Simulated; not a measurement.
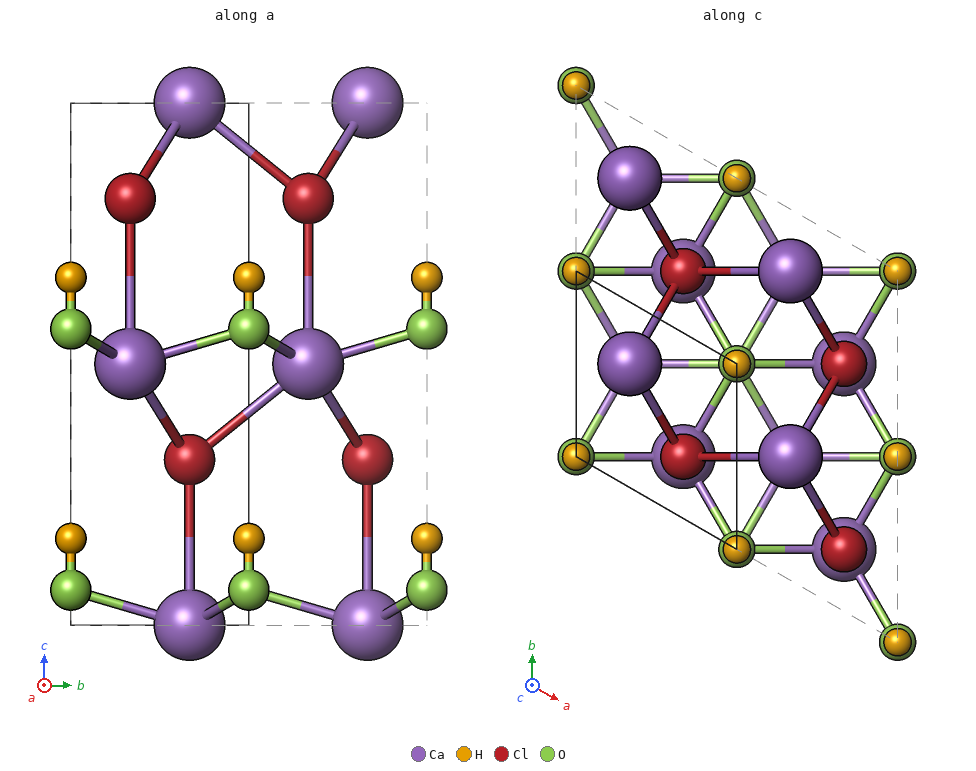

Ball-and-stick drawing of the structure, looking along the a axis and along the c axis. The conventional unit cell (solid box) is repeated to 2×2×1 cells.

CaHClO, space group P6_3mc (No. 186), a = 3.86 Å, b = 3.86 Å, c = 9.82 Å, α = 90.00°, β = 90.00°, γ = 120.00°.

The calculation used an electronic-structure code, DFT, HSE06, plane waves, PAW, with plane-wave cutoff 420 eV, k-point mesh 6×6×2, no spin polarisation.

Classify it as metallic or gapped, with the value.

Answer. An insulator at this level, with a gap of 6.89 eV, direct.

What is the pressure at this volume?

Answer. The computed pressure is 0.5 GPa (compressed: it would expand).

Provenance: a structure listed in the Materials Project. Earlier steps of the study, as a rule a relaxation of our own, may have changed the cell and positions, so they can lie some per cent off the listed ones. An electronic-structure calculation with the program was run on it.

Time and hardware: the HSE06 single point behind this (8 atoms in its input) took 87 s on 4 threads of Intel Xeon Platinum 8375C (Ice Lake), with a peak memory of 2.1 GiB. The host was shared, so the time is rough. The program was a development build.
